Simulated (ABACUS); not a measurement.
## Geometry relaxation of KBr (part 2 of 2)

KBr (Fm-3m, 2 atoms in the cell); Kohn-Sham DFT of a periodic cell, LDA, GBRV ultrasoft 1.5 LDA, no spin polarisation (ABACUS 3.10.1); cutoff 544.23 eV, 6×6×6 k-mesh, fermi-dirac of 0.05 eV. The structure derives from an entry of the Crystallography Open Database.

Geometry of the input (Å; fractional positions):
```
0.0000  3.3000  3.3000
3.3000  0.0000  3.3000
3.3000  3.3000  0.0000
Br 0.5000  0.5000  0.5000
K  0.0000  0.0000  0.0000
```

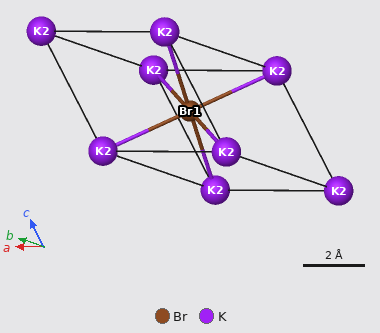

**Figure 1.** The geometry at step 1 of the log (ball-and-stick view of the cell of the calculation, seen at an oblique angle; atoms are numbered from 1 in the order of the input).

Output, continued:
```
----------------------------------------------------------
 E_KohnSham     -103.7568915329      -1411.6849316155
 E_Harris       -105.2871990716      -1432.5058338336
 E_Fermi        0.2813952424         3.8285786863
----------------------------------------------------------

 PW ALGORITHM --------------- ION=   1  ELEC=   2--------------------------------

 Density error is 0.00491855695345
                          Error Threshold = 0.000557421098607
----------------------------------------------------------
     Energy           Rydberg                 eV
----------------------------------------------------------
 E_KohnSham     -103.7769546186      -1411.9579039003
 E_Harris       -103.8361742840      -1412.7636287830
 E_Fermi        0.2067007181         2.8123075473
----------------------------------------------------------

 PW ALGORITHM --------------- ION=   1  ELEC=   3--------------------------------

 Density error is 0.000576021361557
                          Error Threshold = 3.07409809591e-05
----------------------------------------------------------
     Energy           Rydberg                 eV
----------------------------------------------------------
 E_KohnSham     -103.7773947114      -1411.9638916697
 E_Harris       -103.8339453605      -1412.7333027238
 E_Fermi        0.2074474165         2.8224668995
----------------------------------------------------------

 PW ALGORITHM --------------- ION=   1  ELEC=   4--------------------------------

 Density error is 1.50295159708e-05
                          Error Threshold = 3.60013350973e-06
----------------------------------------------------------
     Energy           Rydberg                 eV
----------------------------------------------------------
 E_KohnSham     -103.7774327429      -1411.9644091146
 E_Harris       -103.7845130513      -1412.0607416526
 E_Fermi        0.2045951484         2.7836598016
----------------------------------------------------------

 PW ALGORITHM --------------- ION=   1  ELEC=   5--------------------------------

 Density error is 1.24515809696e-05
                          Error Threshold = 9.39344748177e-08
----------------------------------------------------------
     Energy           Rydberg                 eV
----------------------------------------------------------
 E_KohnSham     -103.7774403123      -1411.9645121021
 E_Harris       -103.7770494566      -1411.9591942380
 E_Fermi        0.2036999278         2.7714797002
----------------------------------------------------------

 PW ALGORITHM --------------- ION=   1  ELEC=   6--------------------------------

 Density error is 9.45709205517e-07
                          Error Threshold = 7.78223810598e-08
----------------------------------------------------------
     Energy           Rydberg                 eV
----------------------------------------------------------
 E_KohnSham     -103.7774412483      -1411.9645248374
 E_Harris       -103.7773039240      -1411.9626564443
 E_Fermi        0.2039424678         2.7747796268
----------------------------------------------------------

 PW ALGORITHM --------------- ION=   1  ELEC=   7--------------------------------

 Density error is 1.02297438252e-08
                          Error Threshold = 5.91068253448e-09
----------------------------------------------------------
     Energy           Rydberg                 eV
----------------------------------------------------------
 E_KohnSham     -103.7774415611      -1411.9645290925
 E_Harris       -103.7774785687      -1411.9650326068
 E_Fermi        0.2040545703         2.7763048594
----------------------------------------------------------

 PW ALGORITHM --------------- ION=   1  ELEC=   8--------------------------------

 Density error is 1.34938073546e-09
                          Error Threshold = 6.39358989077e-11
----------------------------------------------------------
     Energy           Rydberg                 eV
----------------------------------------------------------
 E_KohnSham     -103.7774415651      -1411.9645291476
 E_KS(sigma->0) -103.7774415651      -1411.9645291476
 E_Harris       -103.7774871122      -1411.9651488470
 E_band         -10.0370153393       -136.5605995274
 E_one_elec     -29.5619229479       -402.2105959288
 E_Hartree      19.3456908095        263.2116267559
 E_xc           -34.7633342957       -472.9794279000
 E_Ewald        -58.7978751310       -799.9861320747
 E_entropy(-TS) -0.0000000000        -0.0000000000
 E_descf        0.0000000000         0.0000000000
 E_exx          0.0000000000         0.0000000000
 E_Fermi        0.2421198250         3.2942092192
----------------------------------------------------------

 charge density convergence is achieved
 final etot is -1411.9645291 eV
 EFERMI = 3.2942092192 eV

 STATE ENERGY(eV) AND OCCUPATIONS    NSPIN == 1
[... levels at 4 further k points ...]

------------------------------------------------------------------------------------------
 TOTAL-FORCE (eV/Angstrom)
------------------------------------------------------------------------------------------
                       Br1         0.0000000000         0.0000000000         0.0000000000
                        K1         0.0000000000         0.0000000000         0.0000000000
------------------------------------------------------------------------------------------

----------------------------------------------------------------
 TOTAL-STRESS (KBAR)
----------------------------------------------------------------
       -22.4877066938         0.0000000000        -0.0000000000
         0.0000000000       -22.4877066938        -0.0000000000
        -0.0000000000        -0.0000000000       -22.4877066938
----------------------------------------------------------------
 TOTAL-PRESSURE: -22.487707 KBAR

 Largest gradient in force is 0.000000 eV/A.
 Threshold is 0.005000 eV/A.

 Largest gradient in stress is 22.487707 kbar.
 Threshold is 0.200000 kbar.

 Relaxation is not converged yet!
DIRECT COORDINATES
    atom                   x                   y                   z     mag                  vx                  vy                  vz
taud_Br1            0.5000000000        0.5000000000        0.5000000000  0.0000        0.0000000000        0.0000000000        0.0000000000
taud_K1            0.0000000000        0.0000000000        0.0000000000  0.0000        0.0000000000        0.0000000000        0.0000000000

                          Volume (Bohr^3) = 449.250068
                             Volume (A^3) = 66.571912

 Lattice vectors: (Cartesian coordinate: in unit of a_0)
            -0.000000           +3.216774           +3.216774
            +3.216774           -0.000000           +3.216774
            +3.216774           +3.216774           +0.000000
 Reciprocal vectors: (Cartesian coordinate: in unit of 2 pi/a_0)
            -0.155435           +0.155435           +0.155435
            +0.155435           -0.155435           +0.155435
            +0.155435           +0.155435           -0.155435

 -------------------------------------------
 STEP OF RELAXATION : 2
 -------------------------------------------

[... set-up of the moved cell ...]

 PW ALGORITHM --------------- ION=   2  ELEC=   1--------------------------------
 Notice: Threshold on eigenvalues was too large.
 hsover_error=0.160000 > DRHO=0.000737
 Origin diag ethr = 0.010000
 New diag ethr = 0.000005

 Density error is 0.000167715874
                          Error Threshold = 0.000004606842
----------------------------------------------------------
     Energy           Rydberg                 eV
----------------------------------------------------------
 E_KohnSham     -103.7813901484      -1412.0182523800
 E_Harris       -103.7271115787      -1411.2797545521
 E_Fermi        0.3168206209         4.3105656885
----------------------------------------------------------

[... 3 further cycles ...]
 PW ALGORITHM --------------- ION=   2  ELEC=   5--------------------------------

 Density error is 0.000000007166
                          Error Threshold = 0.000000000237
----------------------------------------------------------
     Energy           Rydberg                 eV
----------------------------------------------------------
 E_KohnSham     -103.7814308177      -1412.0188057139
 E_KS(sigma->0) -103.7814308177      -1412.0188057139
 E_Harris       -103.7813636710      -1412.0178921356
 E_band         -9.3557639490        -127.2916988499
 E_one_elec     -27.1821339504       -369.8319055244
 E_Hartree      18.5200635842        251.9783920672
 E_xc           -34.8002326032       -473.4814551285
 E_Ewald        -60.3191278484       -820.6838371283
 E_entropy(-TS) -0.0000000000        -0.0000000000
 E_descf        0.0000000000         0.0000000000
 E_exx          0.0000000000         0.0000000000
 E_Fermi        0.3297296633         4.4862022208
----------------------------------------------------------

 charge density convergence is achieved
 final etot is -1412.01880571391 eV
 EFERMI = 4.48620222083 eV

 STATE ENERGY(eV) AND OCCUPATIONS    NSPIN == 1
[... levels at 4 further k points ...]

------------------------------------------------------------------------------------------
 TOTAL-FORCE (eV/Angstrom)
------------------------------------------------------------------------------------------
                       Br1         0.0000000000         0.0000000000         0.0000000000
                        K1         0.0000000000         0.0000000000         0.0000000000
------------------------------------------------------------------------------------------

----------------------------------------------------------------
 TOTAL-STRESS (KBAR)
----------------------------------------------------------------
        -9.6581885302         0.0000000000         0.0000000000
         0.0000000000        -9.6581885302         0.0000000000
         0.0000000000        -0.0000000000        -9.6581885302
----------------------------------------------------------------
 TOTAL-PRESSURE: -9.658189 KBAR

 Largest gradient in force is 0.000000 eV/A.
 Threshold is 0.005000 eV/A.

 Largest gradient in stress is 9.658189 kbar.
 Threshold is 0.200000 kbar.

 Relaxation is not converged yet!
DIRECT COORDINATES
    atom                   x                   y                   z     mag                  vx                  vy                  vz
taud_Br1            0.5000000000        0.5000000000        0.5000000000  0.0000        0.0000000000        0.0000000000        0.0000000000
taud_K1            0.0000000000        0.0000000000        0.0000000000  0.0000        0.0000000000        0.0000000000        0.0000000000

                          Volume (Bohr^3) = 430.157787
                             Volume (A^3) = 63.742731

 Lattice vectors: (Cartesian coordinate: in unit of a_0)
            -0.000000           +3.170544           +3.170544
            +3.170544           -0.000000           +3.170544
            +3.170544           +3.170544           +0.000000
 Reciprocal vectors: (Cartesian coordinate: in unit of 2 pi/a_0)
            -0.157702           +0.157702           +0.157702
            +0.157702           -0.157702           +0.157702
            +0.157702           +0.157702           -0.157702

 -------------------------------------------
 STEP OF RELAXATION : 3
 -------------------------------------------

[... set-up of the moved cell ...]

 PW ALGORITHM --------------- ION=   3  ELEC=   1--------------------------------
 Notice: Threshold on eigenvalues was too large.
 hsover_error=0.160000 > DRHO=0.000191
 Origin diag ethr = 0.010000
 New diag ethr = 0.000001

 Density error is 0.000040681743
                          Error Threshold = 0.000001193163
----------------------------------------------------------
     Energy           Rydberg                 eV
----------------------------------------------------------
 E_KohnSham     -103.7820630157      -1412.0274072082
 E_Harris       -103.8039718325      -1412.3254919533
 E_Fermi        0.3642905428         4.9564271091
----------------------------------------------------------

[... 2 further cycles ...]
 PW ALGORITHM --------------- ION=   3  ELEC=   4--------------------------------

 Density error is 0.000000001811
                          Error Threshold = 0.000000000706
----------------------------------------------------------
     Energy           Rydberg                 eV
----------------------------------------------------------
 E_KohnSham     -103.7820755731      -1412.0275780601
 E_KS(sigma->0) -103.7820755731      -1412.0275780601
 E_Harris       -103.7821485716      -1412.0285712558
 E_band         -8.9472216663        -121.7331959302
 E_one_elec     -25.8159952021       -351.2446342895
 E_Hartree      18.0562252317        245.6675475224
 E_xc           -34.8236557733       -473.8001437079
 E_Ewald        -61.1986498293       -832.6503475851
 E_entropy(-TS) -0.0000000000        -0.0000000000
 E_descf        0.0000000000         0.0000000000
 E_exx          0.0000000000         0.0000000000
 E_Fermi        0.3638266422         4.9501154186
----------------------------------------------------------

 charge density convergence is achieved
 final etot is -1412.02757806014 eV
 EFERMI = 4.95011541864 eV

 STATE ENERGY(eV) AND OCCUPATIONS    NSPIN == 1
 1/4 kpoint (Cartesian) = 0.00000 0.00000 0.00000 (2085 pws)
       1     -25.536749       0.009259
       2     -10.833541       0.009259
       3      -9.218553       0.009259
       4      -9.218553       0.009259
       5      -9.218553       0.009259
       6       1.695661       0.009259
       7       1.695661       0.009259
       8       1.695661       0.009259
       9       6.057613       0.000000
      10       9.047534       0.000000
      11       9.047534       0.000000
      12       9.047534       0.000000

 2/4 kpoint (Cartesian) = 0.02628 0.02628 0.02628 (2070 pws)
       1     -25.533754       0.074074
       2     -10.889623       0.074074
       3      -9.220514       0.074074
       4      -9.220514       0.074074
       5      -9.137514       0.074074
       6       1.211006       0.074074
       7       1.568460       0.074074
       8       1.568460       0.074074
       9       6.817158       0.000000
      10       8.919296       0.000000
      11       9.416591       0.000000
      12       9.416591       0.000000

 3/4 kpoint (Cartesian) = 0.05257 0.05257 0.05257 (2054 pws)
       1     -25.527761       0.074074
       2     -10.989382       0.074074
       3      -9.224349       0.074074
       4      -9.224349       0.074074
       5      -8.986775       0.074074
       6       0.481016       0.074074
       7       1.334766       0.074074
       8       1.334766       0.074074
       9       7.879434       0.000000
      10       9.422793       0.000000
      11      10.404722       0.000000
      12      10.404722       0.000000

 4/4 kpoint (Cartesian) = 0.07885 0.07885 0.07885 (2060 pws)
       1     -25.524767       0.037037
       2     -11.034454       0.037037
       3      -9.226381       0.037037
       4      -9.226381       0.037037
       5      -8.915492       0.037037
       6       0.180071       0.037037
       7       1.226560       0.037037
       8       1.226560       0.037037
       9       8.189747       0.000000
      10      10.060569       0.000000
      11      11.908622       0.000000
      12      11.908623       0.000000

------------------------------------------------------------------------------------------
 TOTAL-FORCE (eV/Angstrom)
------------------------------------------------------------------------------------------
                       Br1         0.0000000000         0.0000000000         0.0000000000
                        K1         0.0000000000         0.0000000000         0.0000000000
------------------------------------------------------------------------------------------

----------------------------------------------------------------
 TOTAL-STRESS (KBAR)
----------------------------------------------------------------
        -0.1506856061        -0.0000000000         0.0000000000
        -0.0000000000        -0.1506856061         0.0000000000
        -0.0000000000         0.0000000000        -0.1506856061
----------------------------------------------------------------
 TOTAL-PRESSURE: -0.150686 KBAR

 Largest gradient in force is 0.000000 eV/A.
 Threshold is 0.005000 eV/A.

 Largest gradient in stress is 0.150686 kbar.
 Threshold is 0.200000 kbar.

 Relaxation is converged!

 --------------------------------------------
 !FINAL_ETOT_IS -1412.0275780601393762 eV
 --------------------------------------------
```

Trajectory as extended XYZ (Å, eV, eV/Å), 3 frames, from step=0 to step=2:
```
2
Lattice="0.0000 3.3000 3.3000 3.3000 0.0000 3.3000 3.3000 3.3000 0.0000" Properties=species:S:1:pos:R:3:forces:R:3 step=0 energy=-1411.96453 pressure_GPa=-2.25
Br    3.3000    3.3000    3.3000    0.0000   0.0000   0.0000
K     0.0000    0.0000    0.0000    0.0000   0.0000   0.0000
2
Lattice="-0.0000 3.2168 3.2168 3.2168 -0.0000 3.2168 3.2168 3.2168 0.0000" Properties=species:S:1:pos:R:3:forces:R:3 step=1 energy=-1412.01881 pressure_GPa=-0.97
Br    3.2168    3.2168    3.2168    0.0000   0.0000   0.0000
K     0.0000    0.0000    0.0000    0.0000   0.0000   0.0000
2
Lattice="-0.0000 3.1705 3.1705 3.1705 -0.0000 3.1705 3.1705 3.1705 0.0000" Properties=species:S:1:pos:R:3:forces:R:3 step=2 energy=-1412.02758 pressure_GPa=-0.02
Br    3.1705    3.1705    3.1705    0.0000   0.0000   0.0000
K     0.0000    0.0000    0.0000    0.0000   0.0000   0.0000
```

Results in brief:

- outcome: converged
- space group (tolerance 0.01 Å): Fm-3m (225)
- electrons treated: 16
- free energy: −1412.0276 eV
- Fermi energy: 4.950 eV
- gap on the k-point mesh: 4.36 eV
- pressure: −0.02 GPa
- final volume: 63.74 Å³
- largest force (length of the vector) at the end: under 0.001 eV/Å
- final cell: a = 4.484 Å, b = 4.484 Å, c = 4.484 Å, α = 60.00°, β = 60.00°, γ = 60.00°
- hardware: 4 threads of Intel Xeon @ 2.50GHz (Skylake/Cascade Lake), 16 GiB of memory available, shared host
